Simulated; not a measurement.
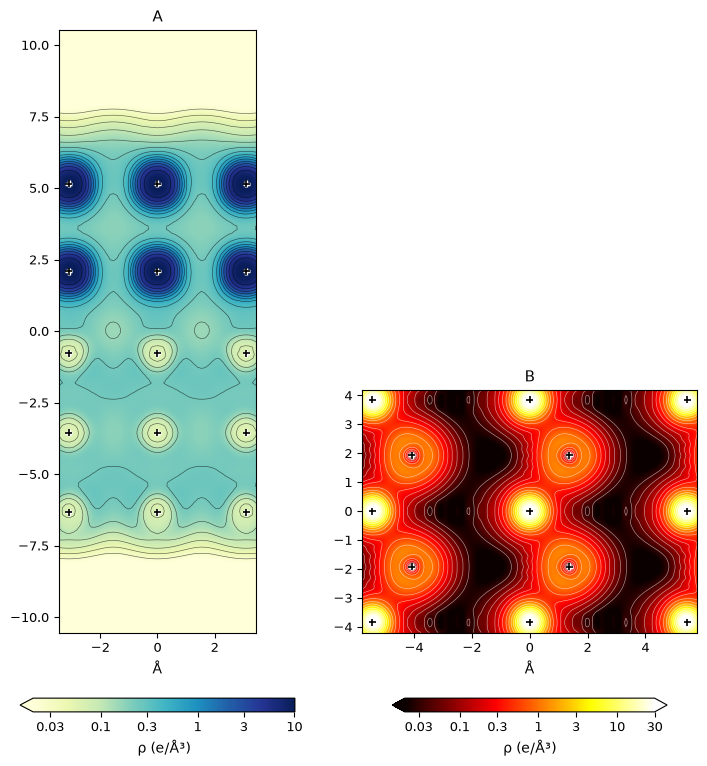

The valence pseudo-density of 2 systems, each on a plane through atoms (crosses mark nuclei in the plane).

Level of theory: DFT PBE, scalar-relativistic, plane waves, PAW.

System 1: Al3Ru2 (slab), the (010) plane of the calculation cell, a cut from vacuum to vacuum. Relaxed with some atoms held in place (force components of up to 0.5 eV/Å remain on those); computed without spin polarisation.

System 2: ZnS, the (011) plane of the conventional cell. Space group F-43m.

```cif
data_structure
_symmetry_space_group_name_H-M 'P 1'
_symmetry_Int_Tables_number 1
_cell_length_a 5.4431
_cell_length_b 5.4431
_cell_length_c 5.4431
_cell_angle_alpha 90.000
_cell_angle_beta 90.000
_cell_angle_gamma 90.000
_cell_volume 161.27
loop_
_atom_site_label
_atom_site_type_symbol
_atom_site_fract_x
_atom_site_fract_y
_atom_site_fract_z
_atom_site_occupancy
Zn1 Zn 0.50000 0.00000 0.50000 1
Zn2 Zn 0.50000 0.50000 0.00000 1
Zn3 Zn 0.00000 0.50000 0.50000 1
Zn4 Zn 0.00000 0.00000 0.00000 1
S1 S 0.25000 0.25000 0.75000 1
S2 S 0.25000 0.75000 0.25000 1
S3 S 0.75000 0.75000 0.75000 1
S4 S 0.75000 0.25000 0.25000 1
```

Match each panel to its system.

Answer. Panel A is system 1, Al3Ru2: the plane holds Al and Ru. Panel B is system 2, ZnS: the plane holds Zn and S. Zn–S (2.36 Å): ρ at the midpoint is about 0.5 e/Å³.

Wall-clock times: PBE single point (4 atoms), 5.1 s on one thread of AMD EPYC 7R13 (Zen 3); PBE relaxation (10 atoms), 35 s on one thread of AMD EPYC 9R45 (Zen 5). Launch command: `dft run input.yaml --threads 1 --pin off --max-ram 2560MiB --backend cpu --events-out ev --progress --plain --runs-dir out`. Each time covers all that its run computed. The hosts were shared, so the times are rough. The program was a development build.
